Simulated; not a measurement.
# What a change does: single-point calculation on PtSe2

System: PtSe2 (3 atoms in the cell).
Method of run A: Kohn-Sham DFT of a periodic cell, RPBE with D3(BJ), built-in PAW, no spin polarisation.

The structure derives from an entry of the Crystallography Open Database. Text and figures count atoms from 1; the logs count them from 0 in places.

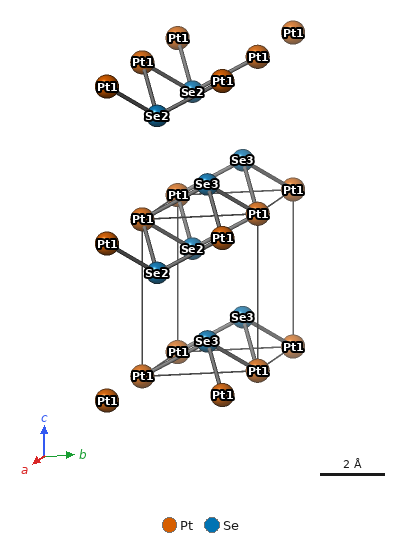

Fig. 1: The input geometry (ball-and-stick view of the cell of the calculation, repeated 2 × 1 × 2, seen slightly off an axis; atoms are numbered from 1 in the order of the input). Near neighbours in the crystal (not all of them lie inside the picture): Pt has 6 Se at 2.48 Å; Se has 3 Pt at 2.48 Å.

**The input, run A**
```yaml
crystal:
  lattice:
    - [3.6990059583, 0.0, 0.0]
    - [-1.8495029792, 3.2034331287, 0.0]
    - [0.0, 0.0, 5.028025822]
  atoms:
    - { symbol: Pt, position: [0.0, 0.0, 0.0] }
    - { symbol: Se, position: [0.6666666667, 0.3333333333, 0.75] }
    - { symbol: Se, position: [0.3333333333, 0.6666666667, 0.25] }
hamiltonian:
  xc: rpbe
  pseudopotentials: { kind: paw }
  dispersion: d3bj
kpoints:
  mp_grid: { grid: [8, 8, 5] }
scf:
  occupations: { method: fermi_dirac, width: 0.05 }
output:
  forces: true
  stress: true
  eigenvalues: true
```

Command:
```bash
dft run input.yaml --threads 2 --pin off --max-ram 5120MiB --backend cpu --events-out ev --progress --plain --runs-dir out
```

Hardware: 2 threads of Arm Neoverse N1, 24 GiB of memory available, shared host.

**Output, shortened to warnings, some set-up lines, iterations and results (run A)**
```
Basis set: ecut = 420 eV, 1181 PW (Γ), exchange–correlation on 50×50×72 points (8 copies of the dense FFT grid, shifted against one another)
Symmetry: 12 space group operations
k-points: 40 of 320
Initial density: superposition of atomic densities (neutral atoms: chi_scale 0, normalization atom), corrected by the library's trained network
[...]
SCF iter   1: F=—  HF=-23494.330217 eV  |F-HF|=—  |Δ(HF+E_count)|=         —  Δρ=3.02e-3  dr2=2.77e-3  ethr=1.77e-3  ⟨swp⟩=6.0  Hψ=4739  notcnv=0
SCF iter   2: F=—  HF=-23494.332946 eV  |F-HF|=—  |Δ(HF+E_count)|=   2.73e-3  Δρ=6.70e-4  dr2=3.19e-4  ethr=5.54e-6  ⟨swp⟩=2.0  Hψ=2558  notcnv=0  defer=6
SCF iter   3: F=—  HF=-23494.332777 eV  |F-HF|=—  |Δ(HF+E_count)|=   1.69e-4  Δρ=2.78e-4  dr2=9.34e-5  ethr=6.38e-7  ⟨swp⟩=2.0  Hψ=2045  notcnv=0  defer=6
SCF iter   4: F=—  HF=-23494.332722 eV  |F-HF|=—  |Δ(HF+E_count)|=   5.44e-5  Δρ=7.19e-5  dr2=3.53e-6  ethr=1.87e-7  ⟨swp⟩=2.0  Hψ=2035  notcnv=0  defer=6
SCF iter   5: F=—  HF=-23494.332720 eV  |F-HF|=—  |Δ(HF+E_count)|=   1.80e-6  Δρ=2.06e-5  dr2=4.27e-7  ethr=7.05e-9  ⟨swp⟩=2.0  Hψ=2039  notcnv=0  defer=6
SCF iter   6: F=-23494.332720 eV  HF=-23494.332720 eV  |F-HF|=1.85e-8  |Δ(HF+E_count)|=   3.71e-8  Δρ=6.05e-6  dr2=1.76e-8  ethr=2.00e-10  ⟨swp⟩=6.0  Hψ=5274  notcnv=0
SCF 1 converged in 6 iterations: F = -23494.332720 eV  dr2 = 1.76e-8
SCF converged after 6 iterations
Free energy (F): -23494.332720 eV
Harris-Foulkes:  -23494.332720 eV  (|F-HF|=1.85e-8)
Internal energy: -23494.327813 eV  (E = F + TS)
E sigma→0 (E₀):  -23494.330267 eV
Entropy (-TS):   -0.004907 eV (-1.636 meV/atom)
Fermi energy:    13.909850 eV
--- Per-component energies (eV) ---
  E_band       = -936.118156
  E_kinetic    = 877.821733
  E_local      = -6725.084792  (includes V_loc(G=0)·N_el)
  E_nonlocal   = -994.823884
  E_hartree    = 3127.779752
  E_xc         = -472.566176
  E_vxc        = -501.525441  (∫ρ·V_xc dr)
  E_paw        = -13302.216784  (= ΣΔE_a)
  E_vpaw       = 151.936511  (= ΣTr[D̂ρ^β])
  E_aug_tail   = -0.000979  (compensation charges beyond the density's cutoff)
  E_ewald      = -5998.192905
  E_disp       = -6.457257  (pairwise vdW)
  E_core_change = -0.586519  (= ΣΔE_core)
  E_smearing   = -0.004907  (= −TS)
  E_closure    = 0.000000  (closes the sum)
  Σ components = -23494.332720   (vs F -23494.332720, Δ=0.00e0)
--- Forces (eV/Å), atoms counted from 1 ---
  atom   1  Pt     0.00000000    -0.00000000    -0.00000000
  atom   2  Se    -0.00000000     0.00000000    -0.58140531
  atom   3  Se     0.00000000     0.00000000     0.58140531
  max |Σ_I F_I| component: 1.11e-16 eV/Å
--- Stress (GPa, compression-positive) ---
       -7.637264      -0.000000      -0.000000
       -0.000000      -7.637264      -0.000000
       -0.000000      -0.000000      -8.145043
  P = ⅓ Tr σ = -7.8065 GPa (-78.065 kbar)
```

The input of run B differs as follows (lines with − go, lines with + come):
```diff
-  xc: rpbe
+  xc: pbesol
-  dispersion: d3bj
```

Predict how the results change.

The total energies belong to different models, so their difference says nothing on which is more stable or more accurate. The pressure goes from −7.81 to 5.03 GPa. The largest force goes from 0.581 to 0.604 eV/Å. The functional changes from RPBE to PBEsol. The number of SCF iterations is the same.

**Output, shortened to warnings, some set-up lines, iterations and results (run B)**
```
Basis set: ecut = 420 eV, 1181 PW (Γ), exchange–correlation on 50×50×72 points (8 copies of the dense FFT grid, shifted against one another)
Symmetry: 12 space group operations
k-points: 40 of 320
Initial density: superposition of atomic densities (neutral atoms: chi_scale 0, normalization atom), corrected by the library's trained network
[...]
SCF iter   1: F=—  HF=-23233.426041 eV  |F-HF|=—  |Δ(HF+E_count)|=         —  Δρ=3.46e-3  dr2=6.51e-3  ethr=1.77e-3  ⟨swp⟩=6.0  Hψ=4737  notcnv=0
SCF iter   2: F=—  HF=-23233.427614 eV  |F-HF|=—  |Δ(HF+E_count)|=   1.57e-3  Δρ=2.43e-3  dr2=4.05e-3  ethr=1.30e-5  ⟨swp⟩=2.0  Hψ=2675  notcnv=0  defer=6
SCF iter   3: F=—  HF=-23233.425965 eV  |F-HF|=—  |Δ(HF+E_count)|=   1.65e-3  Δρ=3.08e-4  dr2=5.64e-5  ethr=8.10e-6  ⟨swp⟩=2.0  Hψ=2272  notcnv=0  defer=6
SCF iter   4: F=—  HF=-23233.425966 eV  |F-HF|=—  |Δ(HF+E_count)|=   7.07e-7  Δρ=9.37e-5  dr2=1.19e-5  ethr=1.13e-7  ⟨swp⟩=3.0  Hψ=2172  notcnv=0  defer=6
SCF iter   5: F=—  HF=-23233.425964 eV  |F-HF|=—  |Δ(HF+E_count)|=   1.93e-6  Δρ=1.70e-5  dr2=1.09e-7  ethr=2.38e-8  ⟨swp⟩=2.0  Hψ=1547  notcnv=0  defer=6
SCF iter   6: F=-23233.425964 eV  HF=-23233.425964 eV  |F-HF|=3.85e-9  |Δ(HF+E_count)|=   7.98e-8  Δρ=3.90e-6  dr2=6.54e-9  ethr=2.00e-10  ⟨swp⟩=5.3  Hψ=5018  notcnv=0
SCF 1 converged in 6 iterations: F = -23233.425964 eV  dr2 = 6.54e-9
SCF converged after 6 iterations
Free energy (F): -23233.425964 eV
Harris-Foulkes:  -23233.425964 eV  (|F-HF|=3.85e-9)
Internal energy: -23233.419970 eV  (E = F + TS)
E sigma→0 (E₀):  -23233.422967 eV
Entropy (-TS):   -0.005994 eV (-1.998 meV/atom)
Fermi energy:    13.626235 eV
--- Per-component energies (eV) ---
  E_band       = -949.624316
  E_kinetic    = 877.306514
  E_local      = -6736.821852  (includes V_loc(G=0)·N_el)
  E_nonlocal   = -981.002290
  E_hartree    = 3124.934832
  E_xc         = -468.413922
  E_vxc        = -500.503394  (∫ρ·V_xc dr)
  E_paw        = -13053.533218  (= ΣΔE_a)
  E_vpaw       = 141.526056  (= ΣTr[D̂ρ^β])
  E_aug_tail   = -0.001011  (compensation charges beyond the density's cutoff)
  E_ewald      = -5998.192905
  E_core_change = 2.303882  (= ΣΔE_core)
  E_smearing   = -0.005994  (= −TS)
  E_closure    = -0.000000  (closes the sum)
  Σ components = -23233.425964   (vs F -23233.425964, Δ=0.00e0)
--- Forces (eV/Å), atoms counted from 1 ---
  atom   1  Pt     0.00000000    -0.00000000    -0.00000000
  atom   2  Se    -0.00000000    -0.00000000    -0.60423193
  atom   3  Se     0.00000000     0.00000000     0.60423193
  max |Σ_I F_I| component: 2.31e-18 eV/Å
--- Stress (GPa, compression-positive) ---
        5.850272      -0.000000      -0.000000
       -0.000000       5.850272      -0.000000
       -0.000000      -0.000000       3.393580
  P = ⅓ Tr σ = 5.0314 GPa (50.314 kbar)
```

**The two runs side by side**

| quantity | run A | run B |
| --- | --- | --- |
| outcome | converged | converged |
| free energy per atom (eV) | −7831.4442 | −7744.4753 |
| energy per atom, smearing taken to zero (eV) | −7831.4434 | −7744.4743 |
| gap on the mesh (eV) | 0.00 | 0.00 |
| pressure (GPa) | −7.81 | 5.03 |
| largest force (eV/Å) | 0.581 | 0.604 |
| SCF iterations | 6 | 6 |
| irreducible k-points | 40 | 40 |
| plane waves at Γ | 1181 | 1181 |
| wall time (shared host) | 3.2 s | 3.1 s |

For both runs: Spin–orbit coupling is left out, which matters for Pt. For run A: Points of doubt noted for this run: forces on files of another functional. The cell is under a tension of 7.8 GPa at this level, so it is not at its volume of zero pressure. For run B: The cell is under a pressure of 5.0 GPa at this level, so it is not at its volume of zero pressure.
